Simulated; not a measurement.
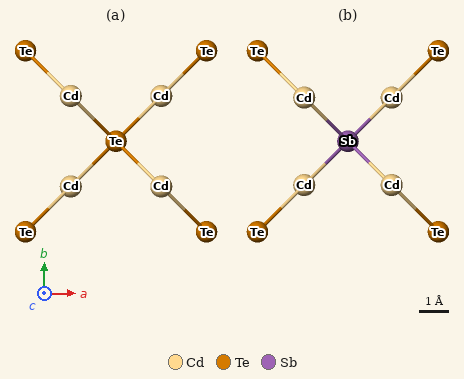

Left: perfect CdTe. Right: the same region with one point defect, after relaxing the atoms in a supercell of 54 sites. Style: ball-and-stick. Shown: the atoms within 4.6 Å of one point, in a slice 4.2 Å thick across the line of sight, along the c axis.

Computed with DFT, PBE, plane-wave PAW, default files, scalar-relativistic. Settings: plane-wave cutoff 420 eV; k-point mesh 2 × 2 × 2; occupations fermi dirac; smearing width 0.01 eV; no spin polarisation. A uniform background neutralises the charged cell. The axes drawn are those of the host's conventional cell.

What kind of defect was made?

Answer. A tellurium atom is replaced by antimony.

The charge state of the cell is −1.

How does the lattice respond?

Answer. In the host the Te atom has 4 Cd at 2.78 Å; the Sb atom ends with 4 Cd at 2.68 Å. Of the host's atoms, a cadmium atom moves furthest from its site, by 0.09 Å. Relaxing the atoms from the host's sites lowers the energy by 0.16 eV.

Limits of the set-up: the cell is charged, on a uniform background, and energies carry no finite-size correction.

Time and hardware: a run of the calculation behind this (54 atoms in its input) took 4.7 min (wall time) on 4 threads of Arm Neoverse V2, with a peak memory of 6.3 GiB. The machine was shared with other jobs. The program was a development build.
